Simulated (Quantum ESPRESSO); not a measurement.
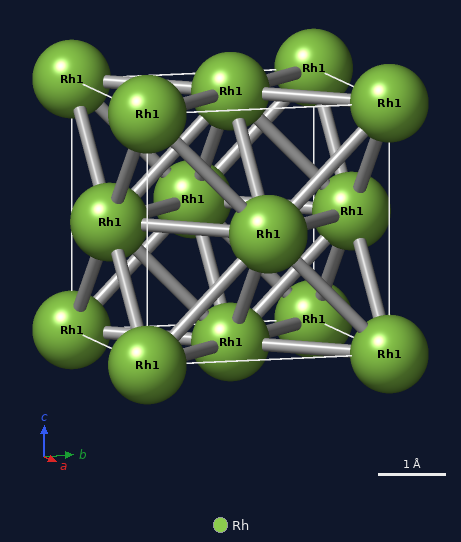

**Figure 1.** The input geometry (ball-and-stick view of the cell 4 times as large as that of the calculation, set on its symmetry axes, seen slightly off an axis; atoms are numbered from 1 in the order of the input). An atom can appear more than once, as a periodic image.

## Rh: single-point calculation

- system: Rh (Fm-3m, 1 atom in the cell)
- method: Kohn-Sham DFT of a periodic cell, r2SCAN, SG15 PBE 1.2, no spin polarisation (Quantum ESPRESSO 7.5)

The structure derives from an entry of the Crystallography Open Database.

### Input file
```
&CONTROL
  calculation = 'scf'
  prefix = 'pwscf'
  outdir = './tmp'
  pseudo_dir = './pseudo'
  tstress = .true.
  disk_io = 'nowf'
/
&SYSTEM
  ibrav = 0
  nat = 1
  ntyp = 1
  ecutwfc = 70
  nbnd = 15
  input_dft = 'r2scan'
  occupations = 'smearing'
  smearing = 'fd'
  degauss = 0.00367493
  nosym = .true.
  nr1 = 32
  nr2 = 32
  nr3 = 32
/
&ELECTRONS
  conv_thr = 1d-08
  electron_maxstep = 120
  mixing_beta = 0.5
/
ATOMIC_SPECIES
Rh   102.9055 Rh_ONCV_PBE-1.2.upf
CELL_PARAMETERS angstrom
   0.0000000000    1.8978500000    1.8978500000
   1.8978500000    0.0000000000    1.8978500000
   1.8978500000    1.8978500000    0.0000000000
ATOMIC_POSITIONS crystal
Rh     0.0000000000    0.0000000000    0.0000000000
K_POINTS automatic
9 9 9 0 0 0
```

Machine: 4 threads of Arm Neoverse N1, 54 GiB of memory available, shared host.

Launch command:
```bash
OMP_NUM_THREADS=1 mpirun -n 4 pw.x -nk 4 -in pw.in > pw.out
```

### Output
```
This program is part of the open-source Quantum ESPRESSO suite
     for quantum simulation of materials; please cite
         "P. Giannozzi et al., J. Phys.:Condens. Matter 21 395502 (2009);
         "P. Giannozzi et al., J. Phys.:Condens. Matter 29 465901 (2017);
         "P. Giannozzi et al., J. Chem. Phys. 152 154105 (2020);
          URL
     in publications or presentations arising from this work. More details at

     IMPORTANT: XC functional enforced from input :
     Exchange-correlation= R2SCAN
                           (   0   0   0   0   0 497 498)
     Any further DFT definition will be discarded
     Please, verify this is what you really want

     K-points division:     npool     =       4
     Subspace diagonalization in iterative solution of the eigenvalue problem:
     a serial algorithm will be used

     G-vector sticks info
     --------------------
     sticks:   dense  smooth     PW     G-vecs:    dense   smooth      PW
     Sum         499     499    163                 7391     7391    1411

     Using Slab Decomposition

     bravais-lattice index     =            0
     lattice parameter (alat)  =       5.0720  a.u.
     unit-cell volume          =      92.2597 (a.u.)^3
     number of atoms/cell      =            1
     number of atomic types    =            1
     number of electrons       =        17.00
     number of Kohn-Sham states=           15
     kinetic-energy cutoff     =      70.0000  Ry
     charge density cutoff     =     280.0000  Ry
     scf convergence threshold =      1.0E-08
     mixing beta               =       0.5000
     number of iterations used =            8  plain     mixing
     Exchange-correlation= R2SCAN
                           (   0   0   0   0   0 497 498)

     celldm(1)=   5.071959  celldm(2)=   0.000000  celldm(3)=   0.000000
     celldm(4)=   0.000000  celldm(5)=   0.000000  celldm(6)=   0.000000

     crystal axes: (cart. coord. in units of alat)
               a(1) = (   0.000000   0.707107   0.707107 )
               a(2) = (   0.707107   0.000000   0.707107 )
               a(3) = (   0.707107   0.707107   0.000000 )

     reciprocal axes: (cart. coord. in units 2 pi/alat)
               b(1) = ( -0.707107  0.707107  0.707107 )
               b(2) = (  0.707107 -0.707107  0.707107 )
               b(3) = (  0.707107  0.707107 -0.707107 )

     PseudoPot. # 1 for Rh read from file:
     Rh_ONCV_PBE-1.2.upf
     Pseudo is Norm-conserving, Zval = 17.0
     Generated using ONCVPSP code by D. R. Hamann
     Using radial grid of  602 points,  6 beta functions with:
                l(1) =   0
                l(2) =   0
                l(3) =   1
                l(4) =   1
                l(5) =   2
                l(6) =   2

     atomic species   valence    mass     pseudopotential
     Rh               17.00   102.90550     Rh( 1.00)

     No symmetry found

   Cartesian axes

     site n.     atom                  positions (alat units)
         1        Rh     tau(   1) = (   0.0000000   0.0000000   0.0000000  )

     number of k points=   365  Fermi-Dirac smearing, width (Ry)=  0.0037

     Number of k-points >= 100: set verbosity='high' to print them.

     Dense  grid:     7391 G-vectors     FFT dimensions: (  32,  32,  32)

     WARNING: libxc functional with ID  497 depends
      on external parameters: check the user_guide of
      QE if you need to modify them or to check their
      default values.

     WARNING: libxc functional with ID  498 depends
      on external parameters: check the user_guide of
      QE if you need to modify them or to check their
      default values.

     Initial potential from superposition of free atoms

     starting charge      16.9481, renormalised to      17.0000
     Starting wfcs are random

     Self-consistent Calculation

     iteration #  1     ecut=    70.00 Ry     beta= 0.50
     Davidson diagonalization with overlap
     ethr =  1.00E-02,  avg # of iterations =  7.5

     total energy              =    -217.04479794 Ry
     estimated scf accuracy    <      10.56986753 Ry

     iteration #  2     ecut=    70.00 Ry     beta= 0.50
     Davidson diagonalization with overlap
     ethr =  1.00E-02,  avg # of iterations =  1.0

     total energy              =    -217.08565963 Ry
     estimated scf accuracy    <       2.39355720 Ry

     iteration #  3     ecut=    70.00 Ry     beta= 0.50
     Davidson diagonalization with overlap
     ethr =  1.00E-02,  avg # of iterations =  1.0

     total energy              =    -217.08691575 Ry
     estimated scf accuracy    <       0.01482714 Ry

     iteration #  4     ecut=    70.00 Ry     beta= 0.50
     Davidson diagonalization with overlap
     ethr =  8.72E-05,  avg # of iterations =  1.7

     total energy              =    -217.08699522 Ry
     estimated scf accuracy    <       0.00015908 Ry

     iteration #  5     ecut=    70.00 Ry     beta= 0.50
     Davidson diagonalization with overlap
     ethr =  9.36E-07,  avg # of iterations =  3.9

     total energy              =    -217.08699972 Ry
     estimated scf accuracy    <       0.00000583 Ry

     iteration #  6     ecut=    70.00 Ry     beta= 0.50
     Davidson diagonalization with overlap
     ethr =  3.43E-08,  avg # of iterations =  1.7

     total energy              =    -217.08700007 Ry
     estimated scf accuracy    <       0.00000059 Ry

     iteration #  7     ecut=    70.00 Ry     beta= 0.50
     Davidson diagonalization with overlap
     ethr =  3.46E-09,  avg # of iterations =  1.2

     total energy              =    -217.08700010 Ry
     estimated scf accuracy    <       0.00000005 Ry

     iteration #  8     ecut=    70.00 Ry     beta= 0.50
     Davidson diagonalization with overlap
     ethr =  3.05E-10,  avg # of iterations =  1.4

     End of self-consistent calculation

     Number of k-points >= 100: set verbosity='high' to print the bands.

     the Fermi energy is    23.1641 ev

!    total energy              =    -217.08700010 Ry
     estimated scf accuracy    <          2.5E-09 Ry
     smearing contrib. (-TS)   =      -0.00074482 Ry
     internal energy E=F+TS    =    -217.08625528 Ry

     The total energy is F=E-TS. E is the sum of the following terms:
     one-electron contribution =     -44.47066373 Ry
     hartree contribution      =      34.09690729 Ry
     xc contribution           =     -21.98422535 Ry
     ewald contribution        =    -184.72827348 Ry

     convergence has been achieved in   8 iterations

     Computing stress (Cartesian axis) and pressure

          total   stress  (Ry/bohr**3)                   (kbar)     P=       -9.83
  -0.00006683   0.00000000   0.00000000           -9.83        0.00        0.00
   0.00000000  -0.00006686  -0.00000000            0.00       -9.84       -0.00
   0.00000000  -0.00000000  -0.00006684            0.00       -0.00       -9.83

=------------------------------------------------------------------------------=
   JOB DONE.
=------------------------------------------------------------------------------=
```

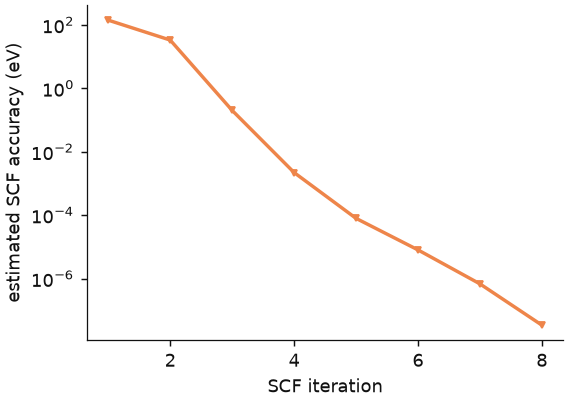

**Figure 2.** Convergence of the self-consistent field: estimated SCF accuracy against the iteration. The field takes 8 iterations in all.

### Summary

```csv
quantity,value
outcome,converged
space group (tolerance 0.01 Å),Fm-3m (225)
electrons treated,17
free energy,−2953.6191 eV
Fermi energy,23.164 eV
gap on the k-point mesh,none (metallic)
pressure,−0.98 GPa
wall time,83 s (CPU time 5.5 min)
peak memory,0.28 GiB
```

### Notes

Further notes kept with the run: potentials made for another functional. Points of doubt noted for this run: coarse mesh; potentials made for another functional.
